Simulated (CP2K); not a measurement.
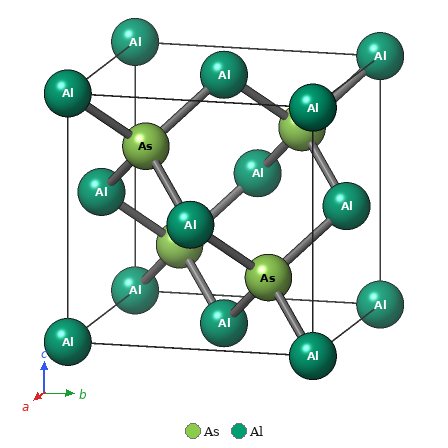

System: AlAs, space group F-43m (No. 216). The picture shows the conventional cell.

Structure:
```cif
data_structure
_symmetry_space_group_name_H-M 'P 1'
_symmetry_Int_Tables_number 1
_cell_length_a 4.0028
_cell_length_b 4.0028
_cell_length_c 4.0028
_cell_angle_alpha 60.000
_cell_angle_beta 60.000
_cell_angle_gamma 60.000
_cell_volume 45.35
loop_
_atom_site_label
_atom_site_type_symbol
_atom_site_fract_x
_atom_site_fract_y
_atom_site_fract_z
_atom_site_occupancy
As1 As 0.25000 0.25000 0.25000 1
Al1 Al 0.00000 0.00000 0.00000 1
```

Computed with CP2K 2026.2: DFT in Gaussian orbitals with a plane-wave density, no spin polarisation; energies at scaled volumes of the given cell, shape and fractions fixed, counted from the fit's minimum, third-order Birch-Murnaghan fit. Level: revPBE with D4.

| setting | value |
| --- | --- |
| k mesh | 8×8×8 |
| occupations | Fermi–Dirac |
| smearing width | 0.1 eV |
| potentials | GTH PBE with UZH TZVP basis |
| density cutoff | 6123 eV |
| program settings | ngrids 4, basis sets As TZVP-MOLOPT-PBE-GTH-q5, basis sets Al TZVP-MOLOPT-PBE-GTH-q3, cutoff ry 450 Ry, rel cutoff ry 60 Ry |

What does the calculation give for the energy and pressure against volume? The volume takes the values 21.31, 21.77, 22.22, 22.67, 23.13, 23.58, 24.04 Å³/atom.

A third-order Birch–Murnaghan fit gives V0 = 22.26 Å³/atom, B0 = 76.6 GPa and B′ = 4.3. The energy is 10.36 meV/atom at volume 21.31 Å³/atom and 29.58 meV/atom at 24.04 Å³/atom; the lowest computed point is at volume 22.22 Å³/atom (0.01 meV/atom). The pressure falls from 3.64 GPa at volume 21.31 Å³/atom to −4.99 GPa at 24.04 Å³/atom, and changes sign near 22.26 Å³/atom.

| volume (Å³/atom) | energy (meV/atom) | pressure (GPa) |
| --- | --- | --- |
| 21.31 | 10.36 | 3.64 |
| 21.77 | 2.71 | 1.80 |
| 22.22 | 0.01 | 0.13 |
| 22.67 | 1.79 | −1.36 |
| 23.13 | 7.58 | −2.70 |
| 23.58 | 16.96 | −3.91 |
| 24.04 | 29.58 | −4.99 |

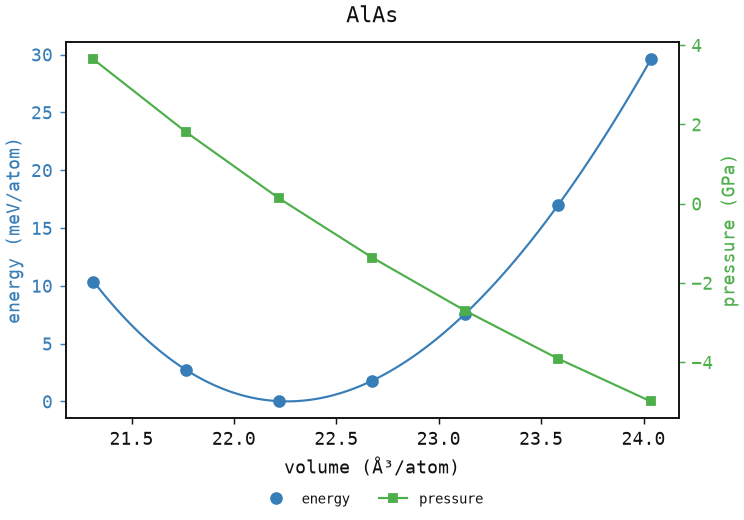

Timing: the revPBE+D4 equation of state behind this (2 atoms in its input) needed 2.1 min of wall time on one thread of Arm Neoverse V2. The host was shared with other jobs, which can slow a run.
